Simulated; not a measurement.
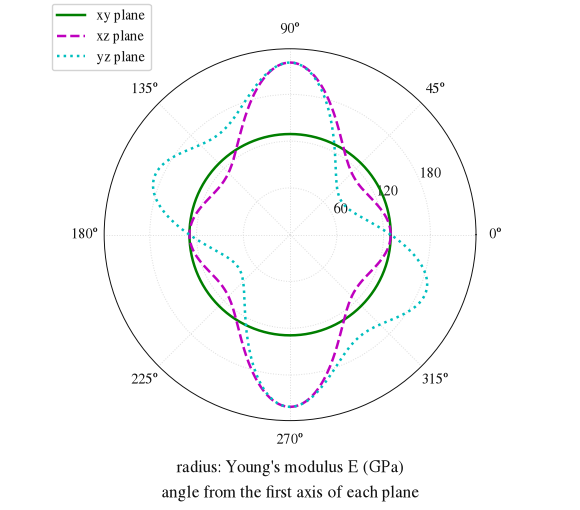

Plotted: Young's modulus as a function of direction in the xy, xz and yz planes for Al₃Cu₂, space group P-3m1 (No. 164).

Structure:
```
CELL_PARAMETERS angstrom
4.05811 0.00000 0.00000
-2.02906 3.51443 0.00000
0.00000 0.00000 4.93516
ATOMIC_POSITIONS crystal
Al 0.00000 0.00000 0.00000
Al 0.33333 0.66667 0.35108
Al 0.66667 0.33333 0.64892
Cu 0.33333 0.66667 0.84202
Cu 0.66667 0.33333 0.15798
```

Computed with an electronic-structure code: elastic stress-strain coefficients at zero temperature from small strains of the given cell, Voigt order xx yy zz yz xz xy, Cartesian axes of the cell vectors; plane waves with PAW datasets, Γ-centred k mesh. Level: LDA, no spin polarisation.

```json
{"setting": "wave cutoff", "value": "420 eV"}
{"setting": "k mesh", "value": "12×12×8"}
{"setting": "occupations", "value": "Fermi–Dirac"}
{"setting": "smearing width", "value": "0.15 eV"}
{"setting": "ions", "value": "relaxed"}
{"setting": "strain amplitude", "value": "0.005"}
```

This calculation gives: bulk modulus 119.4 GPa, shear modulus 53.0 GPa, least Young's modulus over all directions 78.5 GPa and largest 220.8 GPa.

Now the ions are clamped in the strained cells instead of relaxed. How do these quantities change?

The bulk modulus hardly changes (119.4 and 119.8 GPa), the shear modulus rises from 53.0 to 64.8 GPa (+22 %), the least Young's modulus over all directions rises from 78.5 to 105.1 GPa (+34 %) and the largest rises from 220.8 to 235.1 GPa (+6.5 %).

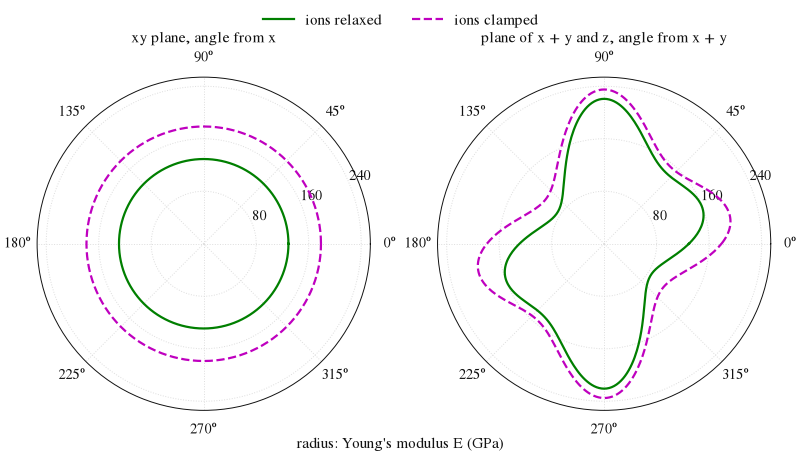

The two results together.

For both, limits of the calculation: metal sensitive to the k mesh.

Of two timed runs behind this (LDA elastic-constant; inputs of 5 atoms), the shorter took 2.7 min of wall time and the longer 8.8 min, on 1 to 2 threads of Arm Neoverse V1 or Arm Neoverse V2. Launch command of the longer: `dft run input.yaml --threads 2 --pin off --max-ram 7168MiB --backend cpu --events-out ev --progress --plain --runs-dir out`. The hosts were shared, and the program was a development build.
